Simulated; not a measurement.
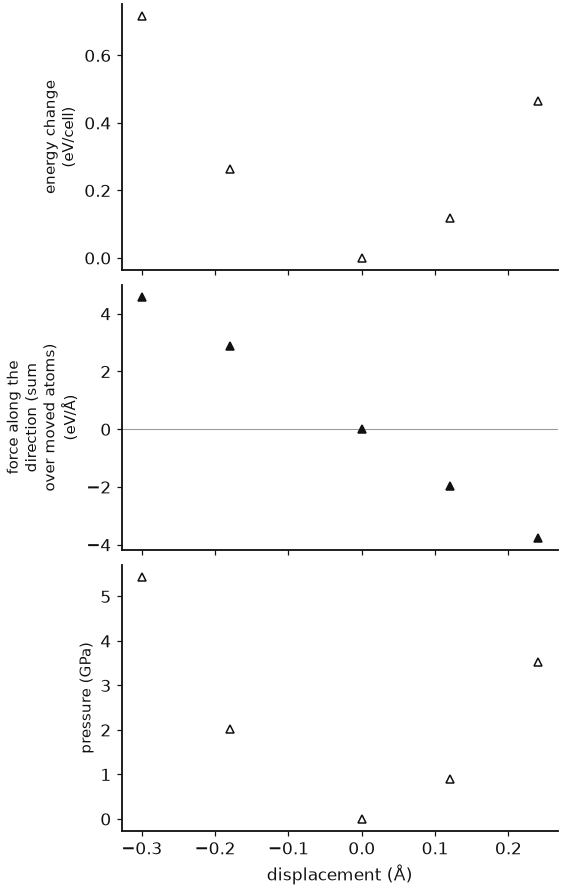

Plotted: energy change, force along the direction (sum over moved atoms) and pressure against displacement for AlGaN₂, space group P-4m2 (No. 115).

Starting cell:
```
CELL_PARAMETERS angstrom
3.13853 0.00000 0.00000
0.00000 3.13853 0.00000
0.00000 0.00000 4.42236
ATOMIC_POSITIONS crystal
Al 0.50000 0.50000 0.50000
Ga 0.00000 0.00000 0.00000
N 0.50000 0.00000 0.73908
N 0.00000 0.50000 0.26092
```

Calculation: one atom of a crystal moved along a line, all else fixed, by plane-wave density functional theory with PAW datasets, free energies less that of the undisturbed cell, pressure positive in compression; scalar-relativistic. Level: r2SCAN, no spin polarisation.

- wave cutoff: 500 eV
- k mesh: 8×8×6
- occupations: Gaussian
- smearing width: 0.05 eV
- k shift: (0, 0, 0) (mesh steps)
- start: relaxed
- moved atom: 3
- direction: (0.7071, 0.7071, 0) (Cartesian unit vector)

Does the undistorted structure sit at the bottom of the curve?

Answer. Yes: the energy rises on both sides of the starting structure, which is therefore a minimum along this path.

How does the force along the direction (sum over moved atoms) vary with displacement?

Answer. It falls from 4.59 eV/Å at displacement −0.30 Å to −3.78 eV/Å at 0.24 Å, and changes sign near 0.00 Å.

How does the pressure vary with displacement?

Answer. It goes from 5.436 GPa at displacement −0.30 Å to 3.533 GPa at 0.24 Å, not monotonically, with a low of 0.005 GPa at 0.00 Å.

Timing: 5 of the runs behind this (r2SCAN single point; inputs of 4 atoms) took 25 to 78 s of wall time each (median 72 s), on one thread of Intel Xeon at 2.5 GHz (Skylake/Cascade Lake). Launch command: `dft run input.yaml --threads 1 --pin off --max-ram 2560MiB --backend cpu --events-out ev --progress --plain --runs-dir out`. The hosts were shared, and the program was a development build.
